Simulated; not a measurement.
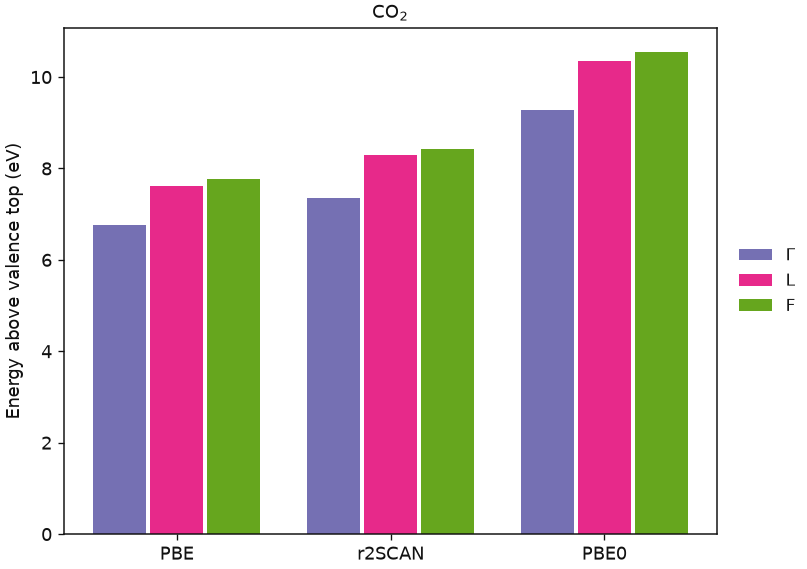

Lowest conduction level at each named k point, counted from the valence-band top at F, by several methods on one cell of CO₂, space group R-3c (No. 167), 24 atoms in the primitive cell, relaxed with r2SCAN+rVV10; a = 9.672 Å, c = 11.959 Å (hexagonal axes). All runs are without spin-orbit coupling and carry no moments. In reduced coordinates of the cell that was run, L is (0.5, 0, 0) and F is (0.5, 0.5, 0). The cell is at 5 GPa in PBE.

| method | program | Γ (eV) | L (eV) | F (eV) |
| --- | --- | --- | --- | --- |
| PBE | unnamed code | 6.76 | 7.62 | 7.76 |
| r2SCAN | unnamed code | 7.36 | 8.29 | 8.43 |
| PBE0 | unnamed code | 9.28 | 10.35 | 10.54 |

> What does HSE06 give? It was run as: HSE06, built-in PAW set, 2×2×2 k mesh, 420 eV cutoff, fixed occupations.

HSE06 screens off the long-range part of PBE0's exact exchange, so it lies between PBE and PBE0, here 0.78 eV under PBE0 at Γ. HSE06 gives 8.50 eV at Γ, 9.56 eV at L and 9.74 eV at F, which is +1.74 eV from PBE at Γ.

> Does HSE06 shift these levels rigidly from PBE?

The shifts are +1.74 eV at Γ, +1.94 eV at L and +1.98 eV at F, and at points that aren't plotted +2.02 eV (Z), +2.02 eV (B) and +1.98 eV (Q): over the named points that both runs hold, a spread of 0.28 eV on a mean of 1.95 eV, so one shift describes them only roughly.

> How do the methods rank at Γ?

From low to high: PBE 6.76, r2SCAN 7.36, HSE06 8.50, PBE0 9.28 eV.

Settings. PBE: built-in PAW set, 4×4×4 k mesh, 420 eV cutoff, Fermi-Dirac smearing of 0.02 eV. r2SCAN: built-in PAW set, 4×4×4 k mesh, 500 eV cutoff, fixed occupations. PBE0: built-in PAW set, 2×2×2 k mesh, 420 eV cutoff, fixed occupations.

The cell comes from a database of computed structures, and whether it is the stable form of this composition wasn't checked. r2SCAN, HSE06 and PBE0: the PAW data sets were made with another functional. LDA, GGA and most meta-GGA functionals understate gaps. HSE06 and PBE0: the k mesh is coarse, so the values aren't converged, least of all with exact exchange. In reduced coordinates of the cell that was run, Z is (0.5, 0.5, 0.5), B is (0.506, 0.5, 0.494) and Q is (0.503, 0.497, 0).

Wall time of the runs with 24 atoms in the input: r2SCAN single point, 2.3 s; PBE band structure, 3.5 s; HSE06 single point, 25 s; PBE0 single point, 31 s. They ran on one NVIDIA H100 GPU, with 4 threads of AMD EPYC 7R13 (Zen 3). This isn't a like-for-like benchmark. The hosts were shared with other jobs. The program was a development build.
